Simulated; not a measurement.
System: NiAs-type MgTe, space group P6_3/mmc, 4 atoms in the cell, relaxed with r2SCAN; a = 4.210 Å, c = 6.861 Å (hexagonal axes). Starting point: PBE, built-in PAW set, no spin polarisation, no spin-orbit coupling, 6×6×2 k mesh, 420 eV cutoff, fixed occupations. Many-body step: G0W0 with empty bands 314, screening cutoff 120 eV and frequency treatment contour deformation.

In PBE the smallest gap over these k points is 0.85 eV, with direct gaps of 1.88 eV at Γ, 2.88 eV at M and 3.01 eV at K.

**What does G0W0 give?**

Over the k points that were corrected, the smallest gap goes from 0.85 eV in PBE (Γ to K) to 1.61 eV in G0W0 (Γ to K), a change of +0.76 eV (+89 %). Counted from the valence top, the lowest empty level moves by +0.95 eV at Γ, +0.71 eV at M and +0.76 eV at K; over the 12 points that were corrected the shifts run from +0.71 to +0.95 eV: a spread of 0.24 eV on a mean of 0.81 eV, so one scissor shift describes this level only roughly. The quasiparticle weight (renormalisation factor) lies between 0.74 and 0.79 for the top filled and first empty levels.

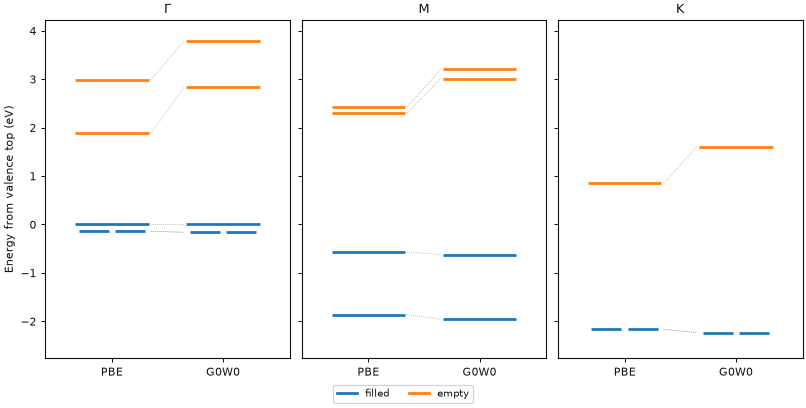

Levels at Γ, M and K in PBE and in G0W0, each set counted from its own valence top. Degenerate partners of corrected states are drawn at the same energy.

| k point | PBE direct gap (eV) | G0W0 direct gap (eV) |
| --- | --- | --- |
| Γ | 1.88 | 2.83 |
| M | 2.88 | 3.63 |
| K | 3.01 | 3.84 |

The k mesh is coarse (spacing up to 0.46 Å⁻¹), so the values aren't converged. Spin-orbit coupling is left out, which matters for Te. Bands, cutoffs and mesh are finite, so these values aren't at the basis limit.

Cost: the run behind this (4 atoms in its input) took 3.8 min on 2 threads of Arm Neoverse V2, with a peak memory of 0.76 GiB. Command: `dft run input.yaml --threads 2 --pin off --max-ram 2211MiB --backend cpu --events-out ev --progress --plain --runs-dir out`. The host was shared, so the time is rough. The program was a development build.
